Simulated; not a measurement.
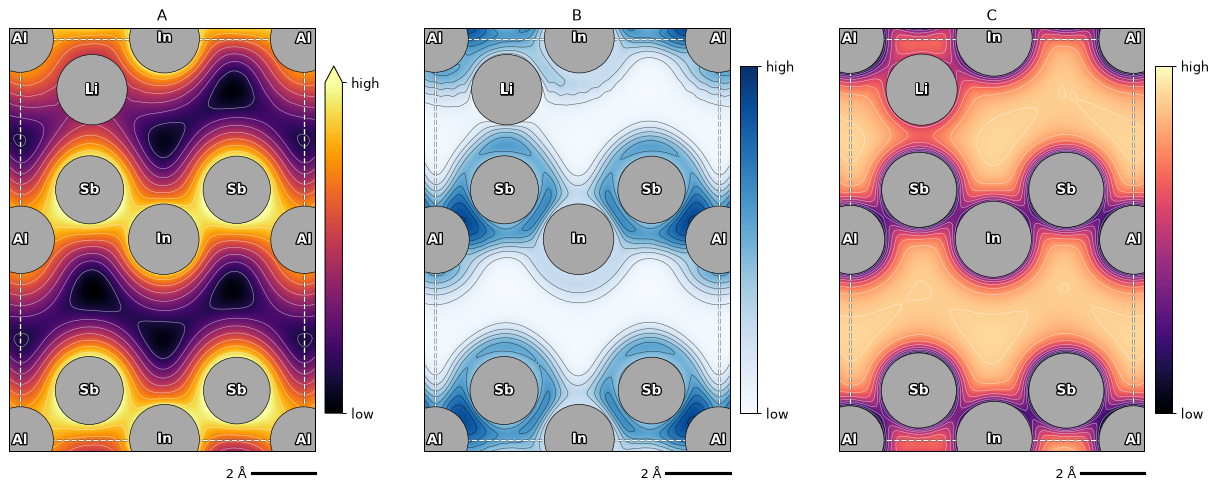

LiAl4In4Sb8 (cell with a defect): 3 fields on the (011) plane of the calculation cell, with unlabelled colour scales. Grey discs cover the atomic cores.

The program warned that a starting moment wasn't kept; spin-polarised, but the moments vanished.

The calculation used an electronic-structure code, DFT PBEsol, scalar-relativistic, plane waves, PAW.

```
Al In Sb Li
1.0
     4.47755   -4.47755   -6.33070
     4.47755    4.47755    6.33070
    -4.47755   -4.47755    6.33070
Al In Sb Li
4 4 8 1
Direct
  0.49816 0.50238 0.00077
  0.00297 0.50250 0.50574
  0.00113 0.00050 0.00181
  0.49924 0.00051 0.49995
  0.49659 0.49529 0.49942
  0.00675 0.50406 0.99808
  0.00398 0.00263 0.49937
  0.49360 0.99076 0.99794
  0.75053 0.61794 0.36870
  0.25044 0.61445 0.86545
  0.25024 0.11475 0.36509
  0.75017 0.11669 0.86713
  0.74909 0.63336 0.88393
  0.25020 0.63338 0.38513
  0.25038 0.13455 0.88390
  0.75147 0.13460 0.38503
  0.75045 0.37463 0.12585
```

Q: Which field does each panel show? The fields are: electron localisation function, electrostatic potential energy of an electron and valence pseudo-density.

A: Panel A: valence pseudo-density. Panel B: electron localisation function. Panel C: electrostatic potential energy of an electron (low next to the atoms, rising into the space between them). From the grid: Al–Sb (2.63 Å): the density is about 0.42 e/Å³ at the midpoint; the ELF is about 0.80 at the midpoint. In–Sb (2.75 Å): ρ is about 0.39 e/Å³ halfway; the ELF peaks at about 0.65 between the atoms.

Timing: the PBEsol relaxation behind this (17 atoms in its input) took 3.7 min of wall time on 4 threads of Intel Xeon Platinum 8488C (Sapphire Rapids), with a peak memory of 2.3 GiB. Launch command: `dft run input.yaml --threads 4 --pin off --max-ram 10240MiB --backend cpu --events-out ev --progress --plain --runs-dir out`. The host was shared, and the program was a development build.
